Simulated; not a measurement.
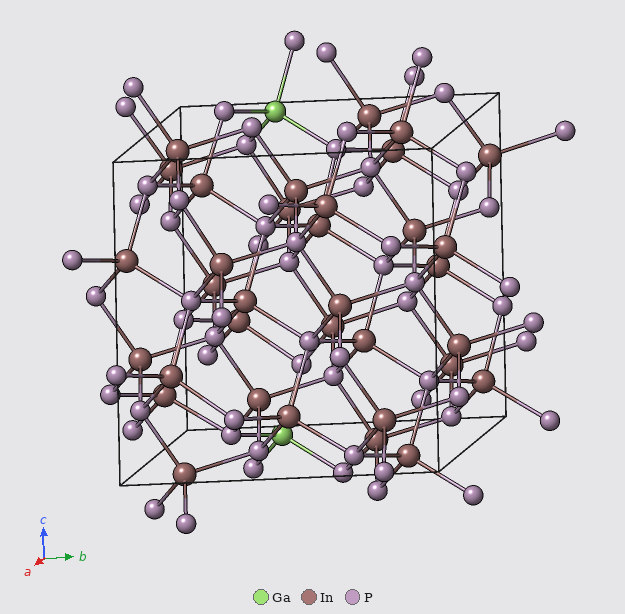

Shown here is a ball-and-stick view of the crystal, taken slightly off an axis. The wireframe shows the simulation cell. Some atoms of the next cells are drawn as well. Cell: a = 10.884 Å, b = 10.884 Å, c = 10.884 Å, α = 84.04°, β = 84.04°, γ = 84.04°.

Characterise what is shown.

- The structure is one of In23GaP24.
- It is rhombohedral (trigonal R), space group R3 (No. 146).
- The cell has 48 atoms, namely 23 In, 1 Ga, 24 P.
- The Ga atoms are each bonded to four P in a tetrahedral arrangement at about 2.4 Å. Each In atom has four P in a tetrahedral arrangement at about 2.6 Å around it.
- The coordination, counted out to bonding distance, is P 4.
- The bonds build a three-dimensional framework.

The structure was taken from a structure listed in the Materials Project, repeated into a supercell with a point defect put in. The atoms were relaxed in a fixed cell with DFT PBE, scalar-relativistic, plane waves, PAW.

Timing: a run of the PBE relaxation behind this (48 atoms in its input) needed 3.1 min on 4 threads of Arm Neoverse V1, with a peak memory of 3.2 GiB. The host was shared with other jobs. The program was a development build.
